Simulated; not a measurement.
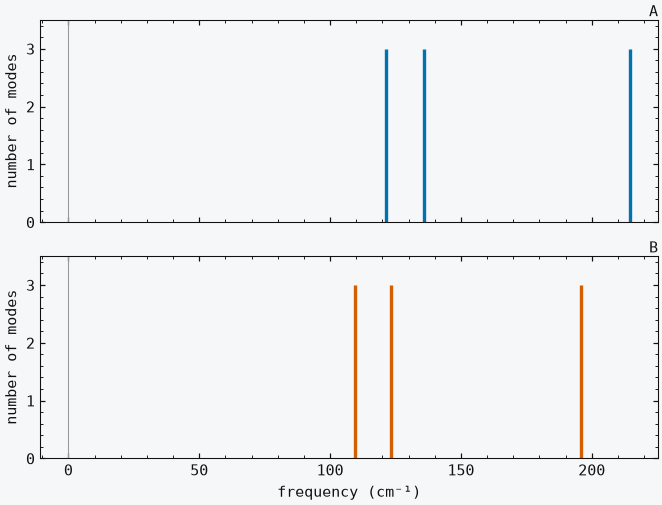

The figure compares two calculations of the zone-centre optical phonon frequencies (the three acoustic modes are left out). The first is for InPt₃, space group Pm-3m (No. 221).

Cell as given: a = 3.968 Å, b = 3.968 Å, c = 3.968 Å, α = 90.00°, β = 90.00°, γ = 90.00°; 4 atoms.

Computed with an electronic-structure code: harmonic phonon frequencies at the zone centre with atoms at rest in the given cell, without the long-range term of polar modes, the three translations left out, imaginary frequencies are negative; plane waves with PAW datasets, Γ-centred k mesh. Level: PBEsol, no spin polarisation.

```csv
setting,value
wave cutoff,420 eV
k mesh,10×10×10
occupations,Fermi–Dirac
smearing width,0.15 eV
volume relative to the relaxed cell,0.98
phonon method,linear response
```

In the second, the cell is compressed by 3.6 % in volume, to 15.06 Å³/atom. The second calculation uses k mesh 12×12×12.

Question: Which of A and B is the second calculation, and what did the change do?

Answer: A. The highest mode rises from 195.9 to 214.6 cm⁻¹ (+10 %) and the lowest optical mode rises from 109.6 to 121.5 cm⁻¹ (+11 %). The shift of the highest mode amounts to a Grüneisen parameter of 2.48.

For both, limits of the calculation: metal sensitive to the k mesh.

Cost: of two timed runs behind this (PBEsol phonon), the shorter needed 4.6 min of wall time and the longer 10 min, on one thread of Arm Neoverse V1. Launch command: `dft run input.yaml --threads 1 --pin off --max-ram 3072MiB --backend cpu --events-out ev --progress --plain --runs-dir out`. The hosts were shared, so the times are rough. The program was a development build.
